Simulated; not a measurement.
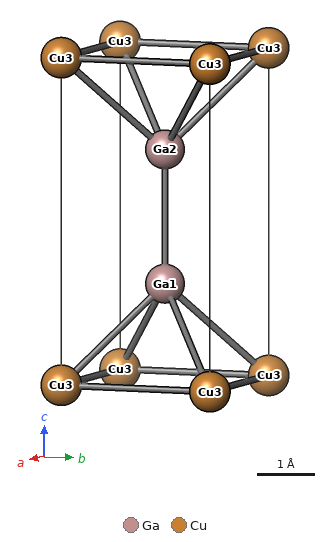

**Figure 1.** The input geometry of run 1 (ball-and-stick view of the cell of the calculation, seen slightly off an axis; atoms are numbered from 1 in the order of the input). An atom can appear more than once, as a periodic image.

# Ga$_{2}$Cu: a changed input and its effect

System: Ga$_{2}$Cu (P4/mmm, 3 atoms in the cell).
Method of run 1: DFT r2SCAN, scalar-relativistic, plane waves, PAW, no spin polarisation.

The structure derives from an entry of the Crystallography Open Database. Text and figures count atoms from 1; the logs count them from 0 in places.

**Input file, run 1**
```yaml
crystal:
  lattice:
    - [2.83, 0.0, 0.0]
    - [0.0, 2.83, 0.0]
    - [0.0, 0.0, 5.839]
  atoms:
    - { symbol: Ga, position: [0.5, 0.5, 0.295] }
    - { symbol: Ga, position: [0.5, 0.5, 0.705] }
    - { symbol: Cu, position: [0.0, 0.0, 0.0] }
basis:
  ecutwfc: 500
kpoints:
  mp_grid: { grid: [6, 6, 4] }
hamiltonian:
  xc: r2scan
scf:
  occupations: { method: gaussian, width: 0.1 }
output:
  forces: true
  stress: true
  eigenvalues: true
```

Launched with:
```bash
dft run input.yaml --threads 1 --pin off --max-ram 2560MiB --backend cpu --events-out ev --progress --plain --runs-dir out
```

Hardware: 1 thread of Oxide Virtual Turin-like (Zen 5), 32 GiB of memory available, shared host.

**Output, shortened to warnings, some set-up lines, iterations and results (run 1)**
```
Basis set: ecut = 500 eV, 1189 PW (Γ), exchange–correlation on 96×96×180 points (64 copies of the dense FFT grid, shifted against one another)
Symmetry: 16 space group operations
k-points: 30 of 144
Initial density: superposition of atomic densities (neutral atoms: chi_scale 0, normalization atom), corrected by the library's trained network
[...]
SCF iter   1: F=—  HF=-14211.892786 eV  |F-HF|=—  |Δ(HF+E_count)|=         —  Δρ=2.48e-2  dr2=1.61e-1  dr2_τ=2.97e-3  ethr=1.77e-3  ⟨swp⟩=5.0  Hψ=2910  notcnv=0
SCF iter   2: F=—  HF=-14211.982428 eV  |F-HF|=—  |Δ(HF+E_count)|=   8.96e-2  Δρ=4.16e-2  dr2=6.60e-1  dr2_τ=2.04e-3  ethr=3.57e-4  ⟨swp⟩=2.1  Hψ=1850  notcnv=0  defer=13  …
SCF iter   3: F=—  HF=-14211.885561 eV  |F-HF|=—  |Δ(HF+E_count)|=   9.69e-2  Δρ=1.14e-2  dr2=3.97e-2  dr2_τ=4.15e-4  ethr=3.57e-4  ⟨swp⟩=2.0  Hψ=1712  notcnv=0  defer=13
SCF iter   4: F=—  HF=-14211.881437 eV  |F-HF|=—  |Δ(HF+E_count)|=   4.12e-3  Δρ=2.56e-3  dr2=1.26e-3  dr2_τ=1.43e-5  ethr=8.83e-5  ⟨swp⟩=1.7  Hψ=1084  notcnv=0  defer=13
SCF iter   5: F=—  HF=-14211.881842 eV  |F-HF|=—  |Δ(HF+E_count)|=   4.06e-4  Δρ=5.77e-4  dr2=1.13e-4  dr2_τ=3.68e-6  ethr=2.80e-6  ⟨swp⟩=2.0  Hψ=1044  notcnv=0  defer=13
SCF iter   6: F=—  HF=-14211.881840 eV  |F-HF|=—  |Δ(HF+E_count)|=   2.74e-6  Δρ=2.36e-4  dr2=2.13e-5  dr2_τ=9.43e-8  ethr=2.51e-7  ⟨swp⟩=2.3  Hψ=1189  notcnv=0  defer=13
SCF iter   7: F=—  HF=-14211.881843 eV  |F-HF|=—  |Δ(HF+E_count)|=   3.66e-6  Δρ=5.60e-5  dr2=1.09e-6  dr2_τ=1.68e-8  ethr=4.73e-8  ⟨swp⟩=2.0  Hψ=1032  notcnv=0  defer=13
SCF iter   8: F=-14211.881844 eV  HF=-14211.881844 eV  |F-HF|=2.27e-8  |Δ(HF+E_count)|=   2.24e-7  Δρ=1.49e-5  dr2=6.85e-8  dr2_τ=5.57e-10  ethr=2.22e-10  ⟨swp⟩=5.2  Hψ=3516  …
SCF 1 converged in 8 iterations: F = -14211.881844 eV  dr2 = 6.85e-8
SCF converged after 8 iterations
Free energy (F): -14211.881844 eV
Harris-Foulkes:  -14211.881844 eV  (|F-HF|=2.27e-8)
Internal energy: -14211.872828 eV  (E = F + TS)
E sigma→0 (E₀):  -14211.877336 eV
Entropy (-TS):   -0.009015 eV (-3.005 meV/atom)
Fermi energy:    11.960350 eV
--- Per-component energies (eV) ---
  E_band       = -505.515612
  E_kinetic    = 529.120432
  E_local      = -8579.978367  (includes V_loc(G=0)·N_el)
  E_nonlocal   = 1246.877707
  E_hartree    = 3931.821692
  E_xc         = -208.608717
  E_vxc        = -244.220425  (∫ρ·V_xc dr)
  E_paw        = -5683.130967  (= ΣΔE_a)
  E_vpaw       = -1336.463211  (= ΣTr[D̂ρ^β])
  E_aug_tail   = 0.000059  (compensation charges beyond the density's cutoff)
  E_vtau       = 15.527838  (kinetic-family band-sum trace: ∫τ·v_τ [+ j·A + Jᵃ·Aᵃ] dr)
  E_ewald      = -5446.367420
  E_core_change = -1.607248  (= ΣΔE_core)
  E_smearing   = -0.009015  (= −TS)
  E_closure    = 0.000000  (closes the sum)
  Σ components = -14211.881844   (vs F -14211.881844, Δ=0.00e0)
--- Forces (eV/Å), atoms counted from 1 ---
  atom   1  Ga     0.00000000     0.00000000    -0.98456902
  atom   2  Ga     0.00000000     0.00000000     0.98456902
  atom   3  Cu     0.00000000     0.00000000     0.00000000
  max |Σ_I F_I| component: 0.00e0 eV/Å
--- Stress (GPa, compression-positive) ---
       -4.216043       0.000000       0.000000
        0.000000      -4.216043       0.000000
        0.000000       0.000000      -0.791375
  P = ⅓ Tr σ = -3.0745 GPa (-30.745 kbar)
```

For run 2 the input was changed thus:
```diff
-    - [2.83, 0.0, 0.0]
-    - [0.0, 2.83, 0.0]
-    - [0.0, 0.0, 5.839]
+    - [2.820232593, 0.0, 0.0]
+    - [0.0, 2.820232593, 0.0]
+    - [0.0, 0.0, 5.7342615802]
-    - { symbol: Ga, position: [0.5, 0.5, 0.295] }
-    - { symbol: Ga, position: [0.5, 0.5, 0.705] }
+    - { symbol: Ga, position: [0.5, 0.5, 0.2828004499] }
+    - { symbol: Ga, position: [0.5, 0.5, 0.7171995501] }
-  mp_grid: { grid: [6, 6, 4] }
+  mp_grid: { grid: [18, 18, 10] }
```

Predict how the results change.

With the same functional and potentials, run 2 lies 43.1 meV per atom lower (other lines of the input change too). The pressure goes from −3.07 to 0.01 GPa. The largest force goes from 0.985 to 0.012 eV/Å. The volume per atom goes from 15.59 to 15.20 Å³. The SCF takes 10 iterations against 8. The irreducible k-points go from 30 to 330. The plane waves at Γ go from 1189 to 1181. On the same kind of shared host run 2 took about 4.7 times as long.

**Output, shortened to warnings, some set-up lines, iterations and results (run 2)**
```
Basis set: ecut = 500 eV, 1181 PW (Γ), exchange–correlation on 96×96×180 points (64 copies of the dense FFT grid, shifted against one another)
Symmetry: 16 space group operations
k-points: 330 of 3240
Initial density: superposition of atomic densities (neutral atoms: chi_scale 0, normalization atom), corrected by the library's trained network
[...]
SCF iter   1: F=—  HF=-14212.017201 eV  |F-HF|=—  |Δ(HF+E_count)|=         —  Δρ=2.34e-2  dr2=1.45e-1  dr2_τ=3.22e-3  ethr=1.77e-3  ⟨swp⟩=5.0  Hψ=32308  notcnv=0
SCF iter   2: F=—  HF=-14212.026219 eV  |F-HF|=—  |Δ(HF+E_count)|=   9.02e-3  Δρ=1.24e-2  dr2=3.59e-2  dr2_τ=9.51e-4  ethr=3.22e-4  ⟨swp⟩=2.5  Hψ=20316  notcnv=0  defer=137
SCF iter   3: F=—  HF=-14212.013007 eV  |F-HF|=—  |Δ(HF+E_count)|=   1.32e-2  Δρ=6.01e-3  dr2=1.16e-2  dr2_τ=5.65e-5  ethr=7.97e-5  ⟨swp⟩=2.0  Hψ=17542  notcnv=0  defer=137
SCF iter   4: F=—  HF=-14212.011294 eV  |F-HF|=—  |Δ(HF+E_count)|=   1.71e-3  Δρ=1.90e-3  dr2=1.07e-3  dr2_τ=1.16e-5  ethr=2.57e-5  ⟨swp⟩=1.1  Hψ=11007  notcnv=0  defer=137
SCF iter   5: F=—  HF=-14212.011065 eV  |F-HF|=—  |Δ(HF+E_count)|=   2.29e-4  Δρ=7.86e-4  dr2=1.35e-4  dr2_τ=8.86e-7  ethr=2.38e-6  ⟨swp⟩=2.0  Hψ=14640  notcnv=0  defer=137
SCF iter   6: F=—  HF=-14212.011198 eV  |F-HF|=—  |Δ(HF+E_count)|=   1.33e-4  Δρ=2.54e-4  dr2=3.03e-5  dr2_τ=1.70e-7  ethr=3.00e-7  ⟨swp⟩=2.0  Hψ=16239  notcnv=0  defer=137
SCF iter   7: F=—  HF=-14212.011194 eV  |F-HF|=—  |Δ(HF+E_count)|=   3.62e-6  Δρ=1.49e-4  dr2=1.36e-5  dr2_τ=2.33e-8  ethr=6.74e-8  ⟨swp⟩=2.0  Hψ=11034  notcnv=0  defer=137
SCF iter   8: F=—  HF=-14212.011194 eV  |F-HF|=—  |Δ(HF+E_count)|=   1.03e-7  Δρ=5.14e-5  dr2=2.74e-6  dr2_τ=1.19e-8  ethr=3.02e-8  ⟨swp⟩=1.1  Hψ=8849  notcnv=0  defer=137
SCF iter   9: F=—  HF=-14212.011194 eV  |F-HF|=—  |Δ(HF+E_count)|=   1.05e-7  Δρ=1.24e-5  dr2=1.55e-7  dr2_τ=4.76e-10  ethr=6.08e-9  ⟨swp⟩=1.9  Hψ=9500  notcnv=0  defer=137
SCF iter  10: F=-14212.011194 eV  HF=-14212.011194 eV  |F-HF|=1.18e-9  |Δ(HF+E_count)|=   4.51e-9  Δρ=3.14e-6  dr2=6.31e-9  dr2_τ=2.49e-11  ethr=2.22e-10  ⟨swp⟩=5.8  Hψ=33579 …
SCF 1 converged in 10 iterations: F = -14212.011194 eV  dr2 = 6.31e-9
SCF converged after 10 iterations
Free energy (F): -14212.011194 eV
Harris-Foulkes:  -14212.011194 eV  (|F-HF|=1.18e-9)
Internal energy: -14212.007477 eV  (E = F + TS)
E sigma→0 (E₀):  -14212.009335 eV
Entropy (-TS):   -0.003718 eV (-1.239 meV/atom)
Fermi energy:    12.574304 eV
--- Per-component energies (eV) ---
  E_band       = -492.291463
  E_kinetic    = 530.376268
  E_local      = -8667.985556  (includes V_loc(G=0)·N_el)
  E_nonlocal   = 1245.359189
  E_hartree    = 3981.853542
  E_xc         = -209.587520
  E_vxc        = -245.716928  (∫ρ·V_xc dr)
  E_paw        = -5681.652979  (= ΣΔE_a)
  E_vpaw       = -1333.680908  (= ΣTr[D̂ρ^β])
  E_aug_tail   = 0.000062  (compensation charges beyond the density's cutoff)
  E_vtau       = 15.654090  (kinetic-family band-sum trace: ∫τ·v_τ [+ j·A + Jᵃ·Aᵃ] dr)
  E_ewald      = -5408.763235
  E_core_change = -1.607248  (= ΣΔE_core)
  E_smearing   = -0.003718  (= −TS)
  E_closure    = -0.000000  (closes the sum)
  Σ components = -14212.011194   (vs F -14212.011194, Δ=0.00e0)
--- Forces (eV/Å), atoms counted from 1 ---
  atom   1  Ga    -0.00000000     0.00000000     0.01220915
  atom   2  Ga     0.00000000     0.00000000    -0.01220915
  atom   3  Cu    -0.00000000     0.00000000     0.00000000
  max |Σ_I F_I| component: 1.57e-29 eV/Å
--- Stress (GPa, compression-positive) ---
       -0.139926      -0.000000       0.000000
       -0.000000      -0.139926      -0.000000
        0.000000      -0.000000       0.307126
  P = ⅓ Tr σ = 0.0091 GPa (0.091 kbar)
```

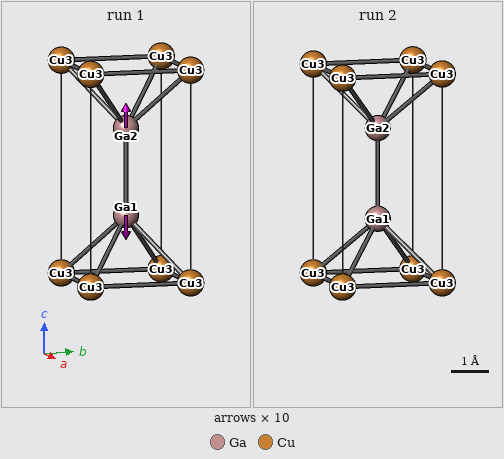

**Figure 2.** The two input geometries at one scale (ball-and-stick view of the cell of the calculation, seen slightly off an axis). The pink arrows on the first give the shifts of the atoms relative to the cell, magnified 10 times. The largest moves relative to the cell, 0.070 Å, are those of Ga1 and Ga2. Cu stays in place. Cell: a = b 2.830 → 2.820 Å (−0.3 %), c 5.839 → 5.734 Å (−1.8 %). Volume −2.5 %. Among the contacts that change: Ga1–Ga2 2.394 → 2.491 Å, Ga1–Cu3 2.640 → 2.570 Å, Cu3–Cu3 2.830 → 2.820 Å.

**The two runs side by side**

| quantity | run 1 | run 2 |
| --- | --- | --- |
| outcome | converged | converged |
| free energy per atom (eV) | −4737.2939 | −4737.3371 |
| energy per atom, smearing taken to zero (eV) | −4737.2924 | −4737.3364 |
| gap on the mesh (eV) | 0.00 | 0.00 |
| pressure (GPa) | −3.07 | 0.01 |
| volume per atom (Å³) | 15.59 | 15.20 |
| largest force (eV/Å) | 0.985 | 0.012 |
| SCF iterations | 8 | 10 |
| irreducible k-points | 30 | 330 |
| plane waves at Γ | 1189 | 1181 |
| wall time (shared host) | 6.2 s | 29 s |
